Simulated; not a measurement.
Single-point calculation, with input and output: MgSn15O32 (part 3 of 3)

MgSn15O32 (defect cell, 48 atoms in the cell); DFT PBE, scalar-relativistic, plane waves, PAW, spin-polarised; cutoff 420 eV, 2×2×2 k-mesh, Gaussian smearing of 0.05 eV, collinear spins. The structure derives from a Materials Project entry.

Output, continued
```
  k-point 2 ↑: bands = ["-62.8244", "-29.5948", "-29.5898", "-29.5750", "-11.7323", "-11.7304", "-11.7193", "-11.7058", "-11.6304", "-11.6035", "-11.5836", "-11.5703", "-11.5017", "-11.4640", "-11.4353", "-11.4082", "-11.3750", "-11.3557", "-11.3334", "-11.3265", "-11.2366", "-11.2246", "-11.1502", "-11.0816", "-11.0710", "-11.0640", "-11.0021", "-11.0017", "-10.9634", "-10.9529", "-10.9228", "-10.9197", "-10.9049", "-10.8902", "-10.8808", "-10.8773", "-10.8620", "-10.8584", "-10.8355", "-10.8330",
      "-10.8306", "-10.8189", "-10.8117", "-10.8038", "-10.7940", "-10.7935", "-10.7878", "-10.7828", "-10.7712", "-10.7700", "-10.7698", "-10.7633", "-10.7593", "-10.7548", "-10.7536", "-10.7455", "-10.7416", "-10.7382", "-10.7224", "-10.7095", "-10.7087", "-10.7013", "-10.6890", "-10.6846", "-10.6842", "-10.6746", "-10.6709", "-10.6708", "-10.6619", "-10.6562", "-10.6539", "-10.6498", "-10.6478", "-10.6439", "-10.6438", "-10.6424", "-10.6316", "-10.6261", "-10.6252", "-9.3698",
      "-9.3061", "-8.8632", "-8.7531", "-8.7076", "-8.5740", "-8.2881", "-8.2039", "-8.0698", "-8.0558", "-7.9667", "-7.9214", "-7.6627", "-7.5672", "-7.5197", "-7.5007", "-7.4634", "-7.3741", "-7.2240", "-7.1888", "-7.1551", "-6.9868", "-6.8730", "-6.8252", "-6.7493", "-6.6179", "-6.5228", "-6.4704", "-6.3599", "-6.2861", "-6.2528", "-6.2282", "1.6826", "1.7802", "1.7913", "1.7965", "2.0464", "2.1038", "2.2141", "2.2873", "2.4567",
      "2.8099", "2.8602", "3.5773", "3.6906", "3.7244", "3.7907", "4.2667", "4.3562", "4.3591", "4.4721", "4.6160", "4.6909", "4.7213", "4.8396", "4.8953", "4.9476", "5.0367", "5.2031", "5.2564", "5.2646", "5.4035", "5.5703", "5.5858", "5.6087", "5.6440", "5.8274", "5.8491", "5.8999", "5.9129", "5.9406", "6.0203", "6.2233", "6.2242", "6.3105", "6.3545", "6.4089", "6.5531", "6.5562", "6.6088", "6.7585",
      "6.7908", "6.8655", "6.8727", "6.9529", "6.9532", "7.0538", "7.0757", "7.2363", "7.2722", "7.4559", "7.4700", "7.5230", "7.5518", "7.5740", "7.6369", "7.6413", "7.7183", "7.7468", "7.7773", "7.8151", "7.8770", "7.9751", "8.0123", "8.0285", "8.0361", "8.0546", "8.0723", "8.0886", "8.0985", "8.1486", "8.1575", "8.1594", "8.2322", "8.2714", "8.3485", "8.3966", "8.4004", "8.4573", "8.5264", "8.5585",
      "8.5962", "8.6865", "8.6906", "8.7157", "8.7599", "8.7713", "8.7730", "12.2624", "12.4637", "13.2852", "13.5888", "13.8892", "13.9073", "13.9900", "14.1080", "14.8336", "14.9074", "14.9696", "14.9779", "15.0114", "15.0916", "15.1639", "16.4472", "16.4797", "16.8033", "16.9331", "17.0645", "17.2103", "17.2821", "17.3493", "17.5313", "17.5349", "18.1732", "18.2095", "18.2523", "18.2619", "18.2882", "18.4464", "18.5406", "18.7487",
      "19.1096", "19.3086", "19.3113", "19.4313", "19.4587", "19.5169", "19.6333", "19.6774", "19.7825", "19.8437", "19.8445", "19.9471", "20.0290", "20.0660", "20.2560"]
  k-point 7 ↓: bands = ["-62.8267", "-29.5978", "-29.5921", "-29.5772", "-11.7759", "-11.7669", "-11.6464", "-11.6199", "-11.5949", "-11.5713", "-11.5694", "-11.5624", "-11.5345", "-11.4739", "-11.4469", "-11.4281", "-11.3732", "-11.3631", "-11.3276", "-11.2835", "-11.2575", "-11.2373", "-11.1597", "-11.1181", "-11.0154", "-11.0116", "-11.0055", "-11.0036", "-10.9578", "-10.9182", "-10.9112", "-10.9084", "-10.8948", "-10.8811", "-10.8769", "-10.8686", "-10.8632", "-10.8448", "-10.8427", "-10.8373",
      "-10.8241", "-10.8230", "-10.8120", "-10.8101", "-10.7978", "-10.7879", "-10.7826", "-10.7767", "-10.7741", "-10.7694", "-10.7653", "-10.7604", "-10.7586", "-10.7517", "-10.7513", "-10.7486", "-10.7391", "-10.7361", "-10.7194", "-10.7062", "-10.7028", "-10.6939", "-10.6929", "-10.6842", "-10.6797", "-10.6771", "-10.6709", "-10.6701", "-10.6643", "-10.6612", "-10.6576", "-10.6529", "-10.6480", "-10.6451", "-10.6447", "-10.6383", "-10.6316", "-10.6255", "-10.6223", "-9.1501",
      "-9.1432", "-9.0258", "-9.0177", "-8.9160", "-8.6775", "-8.0408", "-8.0373", "-7.9850", "-7.9537", "-7.8249", "-7.7664", "-7.4878", "-7.4216", "-7.2908", "-7.1455", "-7.0949", "-7.0606", "-7.0595", "-7.0278", "-7.0240", "-6.9552", "-6.9292", "-6.8679", "-6.8362", "-6.6384", "-6.5309", "-6.4908", "-6.3837", "-6.3228", "-6.2099", "-6.0625", "1.5040", "1.5455", "1.6252", "1.6283", "1.7366", "2.1250", "2.7943", "2.8212", "2.8736",
      "2.9485", "3.1133", "3.4849", "4.0101", "4.0459", "4.1254", "4.3439", "4.3995", "4.6987", "4.7222", "4.7751", "4.7933", "4.8664", "4.9150", "4.9568", "5.0281", "5.0429", "5.0597", "5.0656", "5.0969", "5.1327", "5.1354", "5.2003", "5.2227", "5.3050", "5.5294", "5.6010", "5.6249", "5.7210", "5.8611", "5.9607", "6.0576", "6.0765", "6.3853", "6.4242", "6.4953", "6.6817", "6.9906", "7.0542", "7.0656",
      "7.0791", "7.1659", "7.2465", "7.2845", "7.2963", "7.3457", "7.4071", "7.4267", "7.4346", "7.4729", "7.5350", "7.5501", "7.7270", "7.7966", "7.8137", "7.8213", "7.8248", "7.8523", "7.8647", "7.9008", "7.9188", "7.9379", "8.0046", "8.0079", "8.0193", "8.0829", "8.0959", "8.1276", "8.1394", "8.2018", "8.2433", "8.2654", "8.2757", "8.5194", "8.5521", "8.5705", "8.5791", "8.6317", "8.6716", "8.7122",
      "8.7144", "8.7629", "8.9064", "8.9337", "8.9803", "9.0501", "9.0634", "12.9963", "13.0362", "13.3013", "13.3452", "13.4771", "13.6670", "14.1800", "14.2130", "14.3125", "14.3222", "14.3842", "14.8116", "15.1241", "15.4863", "15.7257", "16.7352", "16.7371", "17.1894", "17.2808", "17.4511", "17.5101", "17.5281", "17.5555", "17.5854", "17.6566", "17.7121", "17.8550", "17.9735", "17.9836", "18.2989", "18.5469", "18.5906", "18.6085",
      "18.6297", "18.7745", "18.9055", "18.9759", "19.4082", "19.4178", "19.6379", "19.8529", "19.9072", "19.9641", "20.0871", "20.3096", "20.3939", "20.4486", "20.4961"]
--- Löwdin populations: 48 sites ---
  site symbol       q [e]    m [muB]
     0     Mg      8.3759    -0.0044
     1     Sn     12.2730    -0.0025
     2     Sn     12.2676    -0.0020
     3     Sn     12.2708    -0.0055
     4     Sn     12.2779    -0.0074
     5     Sn     12.2741    -0.0064
     6     Sn     12.2779    -0.0074
     7     Sn     12.2741    -0.0064
     8     Sn     12.2714    -0.0039
     9     Sn     12.2713    -0.0039
    10     Sn     12.2819    -0.0112
    11     Sn     12.2818    -0.0112
    12     Sn     12.2707    -0.0093
    13     Sn     12.2760    -0.0064
    14     Sn     12.2760    -0.0063
    15     Sn     12.2707    -0.0093
    16      O      6.8387     0.1681
    17      O      6.7849     0.0485
    18      O      6.7990     0.0120
    19      O      6.7856     0.0436
    20      O      6.8373     0.2059
    21      O      6.7999     0.0069
    22      O      6.7976     0.0123
    23      O      6.7793     0.0564
    24      O      6.8375     0.2055
    25      O      6.7999     0.0069
    26      O      6.7976     0.0123
    27      O      6.7793     0.0565
    28      O      6.7857     0.0434
    29      O      6.7990     0.0120
    30      O      6.7849     0.0484
    31      O      6.8383     0.1687
    32      O      6.7468     0.3521
    33      O      6.7996     0.0061
    34      O      6.7949     0.0199
    35      O      6.7856     0.0389
    36      O      6.7971     0.0156
    37      O      6.7912     0.0306
    38      O      6.7944     0.0240
    39      O      6.7944     0.0195
    40      O      6.7911     0.0309
    41      O      6.7971     0.0155
    42      O      6.7944     0.0194
    43      O      6.7944     0.0240
    44      O      6.7949     0.0199
    45      O      6.7856     0.0389
    46      O      6.7467     0.3524
    47      O      6.7996     0.0060
  spilling = 0.004992 (of n_electrons = 412.000000)
--- Bader charges: 48 sites ---
  site symbol  charge [e]  shift [e]    m [muB]
     0     Mg      1.7457     0.0050    -0.0030
     1     Sn      2.4837     0.0148    -0.0007
     2     Sn      2.4889     0.0148    -0.0009
     3     Sn      2.4830     0.0147    -0.0019
     4     Sn      2.4775     0.0150    -0.0025
     5     Sn      2.4815     0.0150    -0.0025
     6     Sn      2.4775     0.0150    -0.0025
     7     Sn      2.4816     0.0150    -0.0025
     8     Sn      2.4852     0.0148    -0.0014
     9     Sn      2.4852     0.0148    -0.0014
    10     Sn      2.4795     0.0149    -0.0044
    11     Sn      2.4795     0.0149    -0.0044
    12     Sn      2.4834     0.0149    -0.0032
    13     Sn      2.4793     0.0149    -0.0029
    14     Sn      2.4792     0.0149    -0.0029
    15     Sn      2.4834     0.0149    -0.0032
    16      O     -1.1998     0.0069     0.1613
    17      O     -1.2217     0.0071     0.0468
    18      O     -1.2398     0.0074     0.0114
    19      O     -1.2233     0.0071     0.0420
    20      O     -1.1877     0.0067     0.1981
    21      O     -1.2417     0.0074     0.0063
    22      O     -1.2378     0.0074     0.0117
    23      O     -1.2140     0.0072     0.0544
    24      O     -1.1880     0.0067     0.1977
    25      O     -1.2416     0.0074     0.0063
    26      O     -1.2378     0.0073     0.0117
    27      O     -1.2139     0.0072     0.0544
    28      O     -1.2234     0.0071     0.0418
    29      O     -1.2398     0.0074     0.0114
    30      O     -1.2218     0.0071     0.0466
    31      O     -1.1994     0.0069     0.1618
    32      O     -1.0868     0.0059     0.3411
    33      O     -1.2416     0.0073     0.0056
    34      O     -1.2359     0.0074     0.0191
    35      O     -1.2242     0.0073     0.0375
    36      O     -1.2388     0.0074     0.0149
    37      O     -1.2274     0.0073     0.0292
    38      O     -1.2327     0.0071     0.0226
    39      O     -1.2339     0.0074     0.0181
    40      O     -1.2272     0.0073     0.0295
    41      O     -1.2389     0.0074     0.0148
    42      O     -1.2340     0.0074     0.0180
    43      O     -1.2327     0.0071     0.0227
    44      O     -1.2359     0.0074     0.0191
    45      O     -1.2243     0.0073     0.0374
    46      O     -1.0866     0.0058     0.3414
    47      O     -1.2416     0.0073     0.0055
  estimated error of the sums over rays = 6.2e-4 e
```

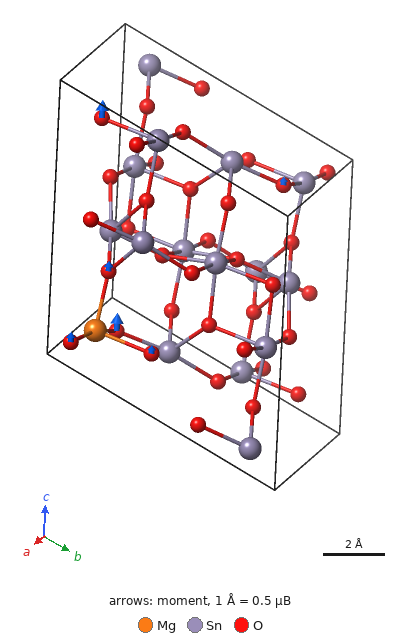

*Magnetic moments of the sites as blue arrows (ball-and-stick view of the cell of the calculation, seen slightly off an axis); small moments hardly show. The run is collinear, so the axis drawn is arbitrary.*

Site moments: O33, O47 (0.31 μB); O21, O25 (0.17 μB); O17, O32 (0.14 μB). They are counted near the atoms and needn't add up to the moment of the cell. Atoms are counted from 1 in the order of the input.

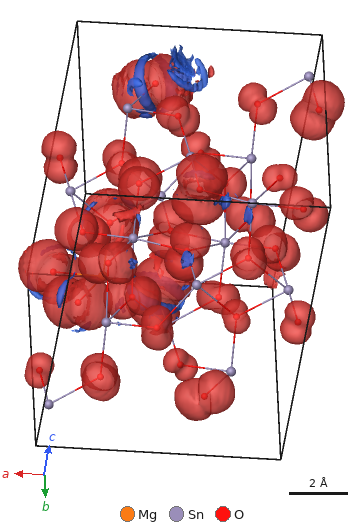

*Isosurfaces of the spin density at +0.003 (red) and −0.003 e/Å³ (blue), seen at an oblique angle. Sticks mark near contacts. The outline is the calculation cell.*

The cell of the calculation (48 atoms) carries 2.0 μB net. The plotted fields are those of the smooth pseudo-waves, so they aren't physical inside the PAW spheres.

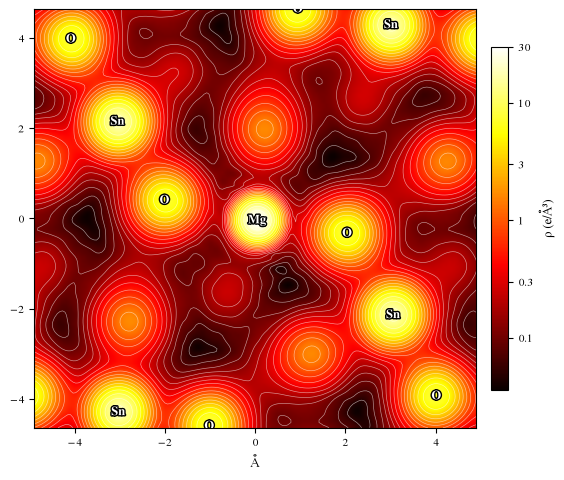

*Valence charge density (pseudo) on the (001) plane of the calculation cell.*

Atoms in the plane: Mg, Sn and O. Mg–O (2.02 Å): ρ at the midpoint is about 0.4 e/Å³. Sn–O (2.04 Å): the density is about 0.7 e/Å³ at the midpoint. Sn–O (2.10 Å): ρ at the midpoint is about 0.61 e/Å³. Mg–O (2.12 Å): ρ at the midpoint is about 0.32 e/Å³. Away from the nuclei the density in this plane falls to 0.04 e/Å³ at its lowest.

Results in brief

| quantity | value |
| --- | --- |
| outcome | converged |
| electrons treated | 412 |
| free energy | −110440.3639 eV |
| Fermi energy | 8.993 eV |
| gap on the k-point mesh | none (metallic) |
| net moment of the cell | 2.00 μB |
| integrated absolute moment | 2.17 μB |
| largest force (length of the vector) | 0.050 eV/Å |
| wall time | 2.1 min (CPU time 8.3 min) |
| peak memory | 3.9 GiB |

Hardware used: 4 threads of Intel Xeon 6975P-C (Granite Rapids). The host was shared, and the program was a development build.
